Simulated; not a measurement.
**ZnO2: geometry relaxation (part 2 of 2)**

The same run, continued: ZnO2 (Pa-3, 12 atoms in the cell); DFT PBE, scalar-relativistic, plane waves, PAW, PAW set soft_1, no spin polarisation; cutoff 420 eV, 6×6×6 k-mesh, Gaussian smearing of 0.02 eV. The structure derives from a Materials Project entry.

### Output, continued
```
  k-point 0: bands = ["-14.0000", "-13.3046", "-13.3046", "-13.3046", "-7.6890", "-7.6890", "-7.6890", "-7.3391", "0.7142", "0.7142", "0.7142", "0.7868", "1.8386", "1.8386", "1.8386", "2.2638", "2.2638", "2.2638", "2.3352", "2.3352", "2.6902", "2.6902", "2.8911", "2.8911", "2.8911", "2.9572", "2.9572", "2.9572", "3.0657", "3.0657", "3.0764", "3.0764", "3.0764", "3.1000", "3.5265", "3.5265", "3.5265", "3.6261", "3.6261", "3.6261", "5.0348", "5.0348", "5.0348", "7.9216", "7.9216", "7.9216", "8.1977", "8.1977", "10.9645", "11.4675", "11.4675", "11.4675", "11.6927", "14.9571", "14.9571", "14.9571", "18.1686", "18.1686", "18.1686", "19.5218"]
  k-point 1: bands = ["-13.9533", "-13.3503", "-13.2987", "-13.2987", "-7.6998", "-7.6956", "-7.6814", "-7.3803", "0.6823", "0.6854", "0.6966", "0.7363", "1.6832", "1.7200", "1.8584", "2.1010", "2.2587", "2.2728", "2.3579", "2.3802", "2.4436", "2.6731", "2.7590", "2.8293", "2.9237", "2.9393", "2.9593", "3.0522", "3.0746", "3.0756", "3.0820", "3.1273", "3.1591", "3.1808", "3.4955", "3.5734", "3.6238", "3.7418", "3.8869", "3.9916", "5.0201", "5.2748", "5.2966", "7.7836", "7.8035", "7.9188", "7.9243", "8.1702", "10.5864", "11.3692", "11.4515", "11.6791", "12.0560", "14.7566", "14.8938", "14.9488", "18.1391", "18.1723", "18.1727", "18.4140"]
  k-point 2: bands = ["-13.8254", "-13.4763", "-13.2869", "-13.2868", "-7.7181", "-7.7111", "-7.6500", "-7.4784", "0.5005", "0.5446", "0.6758", "0.7556", "1.5535", "1.7197", "1.7426", "1.9004", "2.1888", "2.2240", "2.2957", "2.4226", "2.4602", "2.6663", "2.6776", "2.6804", "2.9332", "2.9379", "2.9425", "3.0125", "3.0742", "3.0755", "3.1383", "3.2152", "3.2751", "3.3501", "3.5031", "3.5639", "3.7356", "3.7779", "4.3147", "4.6403", "5.2050", "5.9209", "5.9729", "7.1622", "7.3834", "7.4412", "7.9480", "8.0973", "10.4485", "11.0818", "11.4404", "11.6105", "12.8288", "14.2254", "14.7871", "14.8917", "17.7431", "18.1470", "18.2001", "18.2770"]
  k-point 23: bands = ["-13.4161", "-13.4161", "-13.4161", "-13.4161", "-7.8243", "-7.8243", "-7.8243", "-7.8243", "0.6858", "0.6858", "0.6858", "0.6858", "1.4969", "1.4969", "1.4969", "1.4969", "1.5803", "1.5803", "1.5803", "1.5803", "2.9635", "2.9635", "2.9635", "2.9635", "3.0035", "3.0035", "3.0035", "3.0035", "3.0805", "3.0805", "3.0805", "3.0805", "4.0511", "4.0511", "4.0511", "4.0511", "5.5943", "5.5943", "5.5943", "5.5943", "6.0981", "6.0981", "6.0981", "6.0981", "6.2701", "6.2701", "6.2701", "6.2701", "11.6988", "11.6988", "11.6988", "11.6988", "14.5278", "14.5278", "14.5278", "14.5278", "15.2129", "15.2129", "15.2129", "15.2129"]
--- Relaxed structure (3 steps of the walk, 3 accepted, 1 SCFs on fresh bases) ---
  F+E_penalty+E_count = -17804.47153429 eV   max|allowed force component| = 1.662e-3 eV/Å   (the final SCF, on the basis selected at the relaxed cell)
  cell:  # Å, volume = 121.1599 Å³
    - [4.948265407092293, -1.6049416203226962e-35, -3.2098832406453924e-35]
    - [1.6049416203226962e-35, 4.948265407092293, 0.0]
    - [-3.2098832406453924e-35, 0.0, 4.948265407092293]
  atoms:
    - { symbol: Zn, position: [5.4676752839055e-21, 0.5, 0.5] }
    - { symbol: Zn, position: [0.5, 0.5, -6.681911775230489e-52] }
    - { symbol: Zn, position: [0.5, 7.290233711874057e-21, 0.5] }
    - { symbol: Zn, position: [5.467675283905562e-21, 7.290233711874057e-21, -6.070338991365823e-36] }
    - { symbol: O, position: [0.41287866288729164, 0.08712133711270824, 0.9128786628872919] }
    - { symbol: O, position: [0.08712133711270824, 0.9128786628872919, 0.41287866288729164] }
    - { symbol: O, position: [0.9128786628872919, 0.41287866288729164, 0.08712133711270824] }
    - { symbol: O, position: [0.5871213371127083, 0.5871213371127083, 0.5871213371127083] }
    - { symbol: O, position: [0.41287866288729164, 0.41287866288729164, 0.41287866288729164] }
    - { symbol: O, position: [0.08712133711270824, 0.5871213371127083, 0.9128786628872919] }
    - { symbol: O, position: [0.9128786628872919, 0.08712133711270824, 0.5871213371127083] }
    - { symbol: O, position: [0.5871213371127083, 0.9128786628872919, 0.08712133711270824] }
```

### Trajectory as extended XYZ (Å, eV, eV/Å), 4 frames, from step=1 to step=4
```
12
Lattice="4.9573 0.0000 0.0000 0.0000 4.9573 0.0000 0.0000 0.0000 4.9573" Properties=species:S:1:pos:R:3:forces:R:3 step=1 energy=-17804.46804 pressure_GPa=-0.99
Zn    0.0000    2.4787    2.4787    0.0000   0.0000   0.0000
Zn    2.4787    2.4787    0.0000    0.0000   0.0000   0.0000
Zn    2.4787    0.0000    2.4787    0.0000   0.0000   0.0000
Zn    0.0000    0.0000    0.0000    0.0000   0.0000   0.0000
O     2.0453    0.4334    4.5240    0.0800  -0.0800   0.0800
O     0.4334    4.5240    2.0453   -0.0800   0.0800   0.0800
O     4.5240    2.0453    0.4334    0.0800   0.0800  -0.0800
O     2.9120    2.9120    2.9120   -0.0800  -0.0800  -0.0800
O     2.0453    2.0453    2.0453    0.0800   0.0800   0.0800
O     0.4334    2.9120    4.5240   -0.0800  -0.0800   0.0800
O     4.5240    0.4334    2.9120    0.0800  -0.0800  -0.0800
O     2.9120    4.5240    0.4334   -0.0800   0.0800  -0.0800
12
Lattice="4.9521 0.0000 0.0000 0.0000 4.9521 0.0000 0.0000 0.0000 4.9521" Properties=species:S:1:pos:R:3:forces:R:3 step=2 energy=-17804.47214 pressure_GPa=-0.45
Zn    0.0000    2.4760    2.4760    0.0000   0.0000   0.0000
Zn    2.4760    2.4760    0.0000    0.0000   0.0000   0.0000
Zn    2.4760    0.0000    2.4760    0.0000   0.0000   0.0000
Zn    0.0000    0.0000    0.0000    0.0000   0.0000   0.0000
O     2.0437    0.4324    4.5197    0.0481  -0.0481   0.0481
O     0.4324    4.5197    2.0437   -0.0481   0.0481   0.0481
O     4.5197    2.0437    0.4324    0.0481   0.0481  -0.0481
O     2.9084    2.9084    2.9084   -0.0481  -0.0481  -0.0481
O     2.0437    2.0437    2.0437    0.0481   0.0481   0.0481
O     0.4324    2.9084    4.5197   -0.0481  -0.0481   0.0481
O     4.5197    0.4324    2.9084    0.0481  -0.0481  -0.0481
O     2.9084    4.5197    0.4324   -0.0481   0.0481  -0.0481
12
Lattice="4.9483 0.0000 0.0000 0.0000 4.9483 0.0000 0.0000 0.0000 4.9483" Properties=species:S:1:pos:R:3:forces:R:3 step=3 energy=-17804.47423 pressure_GPa=0.02
Zn    0.0000    2.4741    2.4741    0.0000   0.0000   0.0000
Zn    2.4741    2.4741    0.0000    0.0000   0.0000   0.0000
Zn    2.4741    0.0000    2.4741    0.0000   0.0000   0.0000
Zn    0.0000    0.0000    0.0000    0.0000   0.0000   0.0000
O     2.0430    0.4311    4.5172    0.0017  -0.0017   0.0017
O     0.4311    4.5172    2.0430   -0.0017   0.0017   0.0017
O     4.5172    2.0430    0.4311    0.0017   0.0017  -0.0017
O     2.9052    2.9052    2.9052   -0.0017  -0.0017  -0.0017
O     2.0430    2.0430    2.0430    0.0017   0.0017   0.0017
O     0.4311    2.9052    4.5172   -0.0017  -0.0017   0.0017
O     4.5172    0.4311    2.9052    0.0017  -0.0017  -0.0017
O     2.9052    4.5172    0.4311   -0.0017   0.0017  -0.0017
12
Lattice="4.9483 0.0000 0.0000 0.0000 4.9483 0.0000 0.0000 0.0000 4.9483" Properties=species:S:1:pos:R:3:forces:R:3 step=4 energy=-17804.47153 pressure_GPa=-0.01
Zn    0.0000    2.4741    2.4741    0.0000   0.0000   0.0000
Zn    2.4741    2.4741    0.0000    0.0000   0.0000   0.0000
Zn    2.4741    0.0000    2.4741    0.0000   0.0000   0.0000
Zn    0.0000    0.0000    0.0000    0.0000   0.0000   0.0000
O     2.0430    0.4311    4.5172    0.0017  -0.0017   0.0017
O     0.4311    4.5172    2.0430   -0.0017   0.0017   0.0017
O     4.5172    2.0430    0.4311    0.0017   0.0017  -0.0017
O     2.9052    2.9052    2.9052   -0.0017  -0.0017  -0.0017
O     2.0430    2.0430    2.0430    0.0017   0.0017   0.0017
O     0.4311    2.9052    4.5172   -0.0017  -0.0017   0.0017
O     4.5172    0.4311    2.9052    0.0017  -0.0017  -0.0017
O     2.9052    4.5172    0.4311   -0.0017   0.0017  -0.0017
```

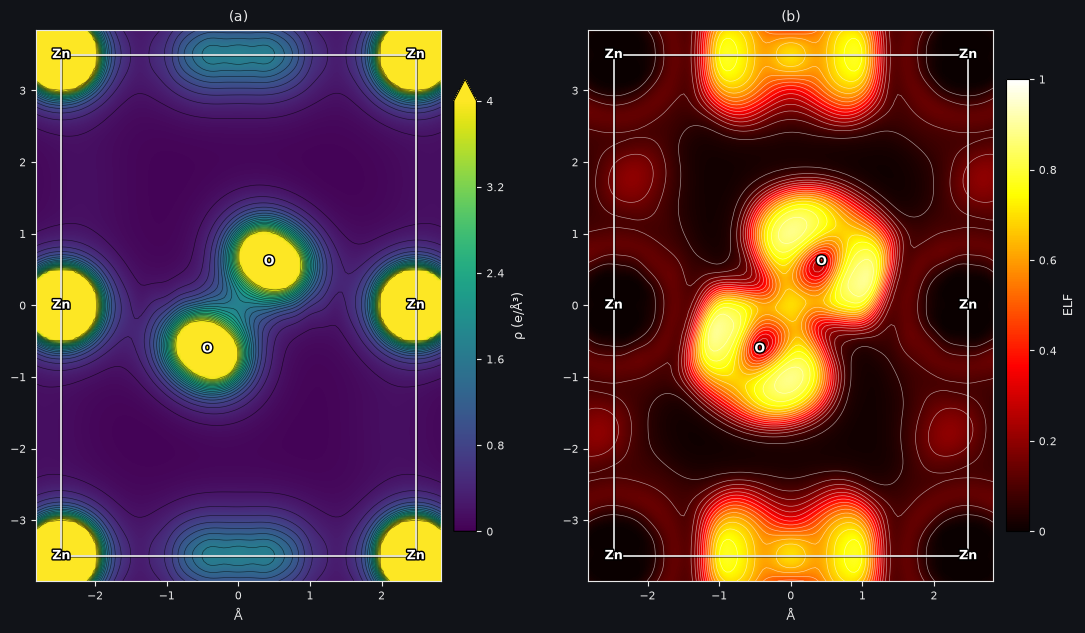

**Figure 1.** (a) valence charge density (pseudo); (b) electron localisation function on the (110) plane of the conventional cell. Atoms in the plane: Zn and O. O–O (1.49 Å): ρ at the midpoint is about 1.7 e/Å³; the ELF peaks at about 0.70 between the atoms. Zn–O (2.13 Å): ρ is about 0.42 e/Å³ halfway; the ELF is about 0.20 at the midpoint. Away from the nuclei the density in this plane falls to 0.03 e/Å³ at its lowest. The fields are those of the smooth PAW valence density.

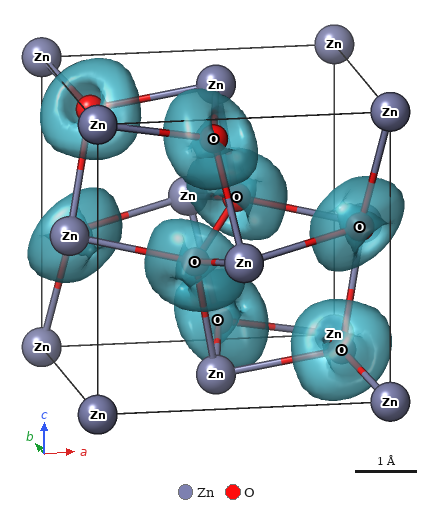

**Figure 2.** Isosurface of the ELF at 0.7 (cyan), seen slightly off an axis. Only the valence region is drawn (cores and ρ < 0.01 e/Å³ removed). Sticks mark near contacts. The outline is the cell set on symmetry axes. Values along some short contacts: O–O (1.49 Å): the ELF peaks at about 0.70 between the atoms. Zn–O (2.13 Å): the ELF is about 0.20 at the midpoint.

The run was set up as follows.

### Input file
```yaml
crystal:
  lattice:
    - [4.957327, 0.0, 0.0]
    - [0.0, 4.957327, 0.0]
    - [0.0, 0.0, 4.957327]
  atoms:
    - { symbol: Zn, position: [0.0, 0.5, 0.5] }
    - { symbol: Zn, position: [0.5, 0.5, 0.0] }
    - { symbol: Zn, position: [0.5, 0.0, 0.5] }
    - { symbol: Zn, position: [0.0, 0.0, 0.0] }
    - { symbol: O, position: [0.412583, 0.087417, 0.912583] }
    - { symbol: O, position: [0.087417, 0.912583, 0.412583] }
    - { symbol: O, position: [0.912583, 0.412583, 0.087417] }
    - { symbol: O, position: [0.587417, 0.587417, 0.587417] }
    - { symbol: O, position: [0.412583, 0.412583, 0.412583] }
    - { symbol: O, position: [0.087417, 0.587417, 0.912583] }
    - { symbol: O, position: [0.912583, 0.087417, 0.587417] }
    - { symbol: O, position: [0.587417, 0.912583, 0.087417] }
basis:
  ecutwfc: 420
kpoints:
  mp_grid: { grid: [6, 6, 6] }
hamiltonian:
  xc: pbe
  pseudopotentials: { kind: paw, paw: { folder: soft_1 } }
scf:
  occupations: { method: gaussian, width: 0.02 }
output:
  forces: true
  stress: true
  eigenvalues: true
  write_density: true
  write_potential: true
  elf: true
  volumetric_format: npy
relax:
  adjacent_minimum: "off"
  f_tol: 0.005
  max_steps: 80
  cell: { stress_tol: 0.05 }
```

Launch command:
```bash
dft run input.yaml --threads 4 --pin off --max-ram 8192MiB --backend cpu --events-out ev --progress --plain --runs-dir out
```

### Summary

- outcome: converged
- space group (tolerance 0.01 Å): Pa-3 (205)
- electrons treated: 96
- free energy: −17804.4715 eV
- Fermi energy: 9.301 eV
- gap on the k-point mesh: 2.21 eV
- pressure: −0.01 GPa
- final volume: 121.16 Å³
- largest force (length of the vector) at the end: 0.003 eV/Å
- final cell: a = 4.948 Å, b = 4.948 Å, c = 4.948 Å, α = 90.00°, β = 90.00°, γ = 90.00°
- hardware: 4 threads of Arm Neoverse N1, 98 GiB of memory available, shared host
- wall time: 28 s (CPU time 1.8 min)
- peak memory: 0.56 GiB
